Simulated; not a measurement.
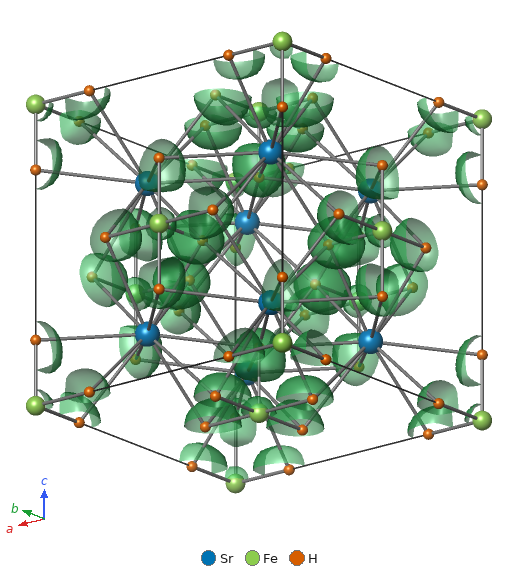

Figure 1: Sr$_{2}$FeH$_{6}$. Density of the Kohn–Sham states from −7.3 to −5.7 eV about the valence-band maximum (a separate group of bands), scaled to one electron a cell: green surface at 0.03 1/Å³, in the conventional cell seen at an oblique angle.

Space group Fm-3m; computed without spin polarisation. The cell comes from a database of computed structures, not from a measurement.

The calculation used DFT r2SCAN, scalar-relativistic, plane waves, PAW.

Core electrons are frozen (PAW), so the fields are smoothed inside the atomic spheres.

Which atoms and orbitals make up these states?

Projected on a minimal set of atomic orbitals (Löwdin), they are H 1s (55 %), Fe 4s (25 %) and Sr 5s (10 %).
In space (atomic cells sized by Bader volumes) the density divides as H about 75 %, Sr about 15 % and Fe about 10 %.
The group holds 2 electrons when full, in the cell of the calculation (9 atoms).

Cost of the run: 13 s on 2 threads of Arm Neoverse N1, with other jobs on the host, peak memory 0.67 GiB.
